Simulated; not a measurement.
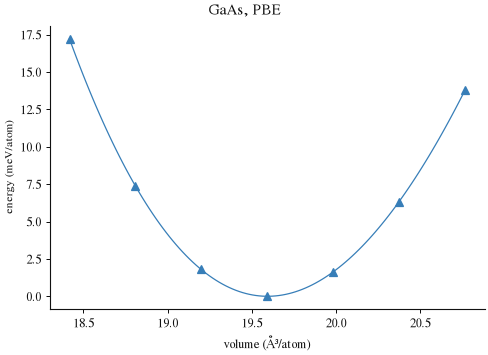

The picture above shows the energy against volume for GaAs, space group Fm-3m (No. 225) (cell built by us, not taken from a database).

Starting cell:
```
CELL_PARAMETERS angstrom
0.00000 2.69589 2.69589
2.69589 0.00000 2.69589
2.69589 2.69589 0.00000
ATOMIC_POSITIONS crystal
Ga 0.00000 0.00000 0.00000
As 0.50000 0.50000 0.50000
```

Computed with an electronic-structure code: plane-wave DFT, no spin polarisation; energies at scaled volumes of the given cell, shape and fractions fixed, counted from the fit's minimum, third-order Birch-Murnaghan fit. Level: PBE.

k mesh 9×9×9; occupations Fermi–Dirac; smearing width 0.05 eV; potentials built-in PAW; wave cutoff 420 eV; density cutoff 1680 eV.

This calculation gives: equilibrium volume 19.59 Å³/atom and bulk modulus 69.8 GPa.

Now Ga is replaced by Sc on all its sites, which gives ScAs in the same structure. The second calculation uses k mesh 8×8×8. What happens?

The equilibrium volume rises from 19.59 to 20.62 Å³/atom (+5.3 %) and the bulk modulus rises from 69.8 to 85.7 GPa (+23 %).

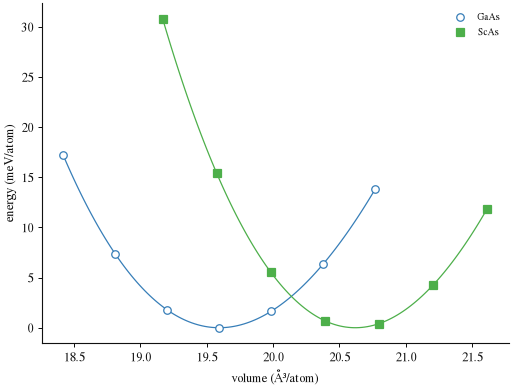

The two results together.

V0 and the bulk modulus come from third-order Birch–Murnaghan fits.

Cost: of two timed runs behind this (PBE equation of state; inputs of 2 atoms), the shorter needed 9 s of wall time and the longer 14 s, on one thread of Intel Xeon at 2.3 GHz. The hosts were shared, so the times are rough. The program was a development build.
